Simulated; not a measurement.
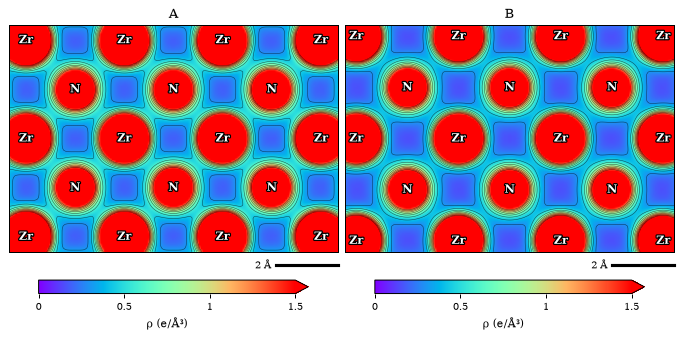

ZrN. The valence pseudo-density of two cells that differ in size, on the (011) plane of each (indices in the axes of the calculation cell), at one length scale and on one colour scale: B has 12.6 Å³ an atom and A 11.2.

Method: DFT, PBE, PAW with the program's default frozen-core files, scalar-relativistic.

The density is the valence pseudo-density of a PAW calculation; it isn't the true density close to the nuclei.

What changes from the larger cell to the smaller?

Answer. From the larger cell to the smaller, the shortest Zr–N contact goes from 2.33 to 2.24 Å, and the density at its midpoint from 0.42 to 0.51 e/Å³; the pressure goes from −9 to 23 GPa.

Two timed runs behind this (inputs of 2 atoms) needed 2.4 s of wall time each, on one thread of Arm Neoverse V2. The hosts were shared, so the times are rough. The program was a development build.
